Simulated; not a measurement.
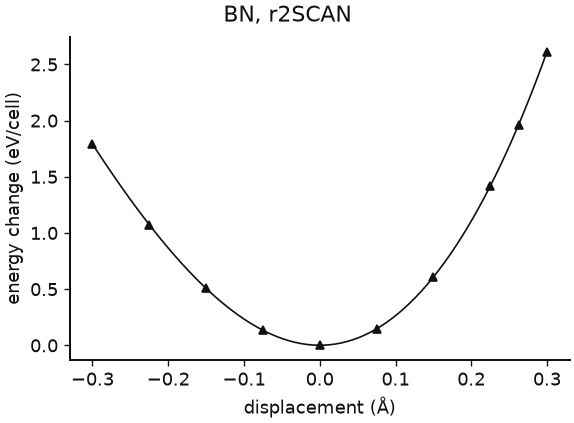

The plot gives the computed energy change against displacement for BN, space group P6_3mc (No. 186).

The given structure:
```yaml
crystal:
  lattice:
    - [2.54397, 0.00000, 0.00000]
    - [-1.27198, 2.20314, 0.00000]
    - [0.00000, 0.00000, 4.20774]
  atoms:
    - { symbol: B, position: [0.66667, 0.33333, 0.99980] }
    - { symbol: B, position: [0.33333, 0.66667, 0.49980] }
    - { symbol: N, position: [0.66667, 0.33333, 0.62520] }
    - { symbol: N, position: [0.33333, 0.66667, 0.12520] }
```

Calculation: all atoms of one element of a crystal moved along a line, all else fixed, by plane-wave density functional theory with PAW datasets, free energies less that of the undisturbed cell; scalar-relativistic. Level: r2SCAN, no spin polarisation.

- wave cutoff: 500 eV
- k mesh: 12×12×6
- occupations: Gaussian
- smearing width: 0.05 eV
- k shift: (0, 0, 0) (mesh steps)
- start: relaxed
- moved element: N
- direction: (0, −0.9411, −0.3381) (Cartesian unit vector)

> Does the undistorted structure sit at the bottom of the curve?

Yes: the energy rises on both sides of the starting structure, which is therefore a minimum along this path.

> What does the calculation give for the harmonic force constant k (E = k x²/2 near the start)?

49.8 eV/Å².

Timing: 10 of the runs behind this (r2SCAN single point; inputs of 4 atoms) took 6.4 to 20 s of wall time each (median 15 s), on one thread of Arm Neoverse V2. Launch command: `dft run input.yaml --threads 1 --pin off --max-ram 2560MiB --backend cpu --events-out ev --progress --plain --runs-dir out`. The hosts were shared, and the program was a development build.
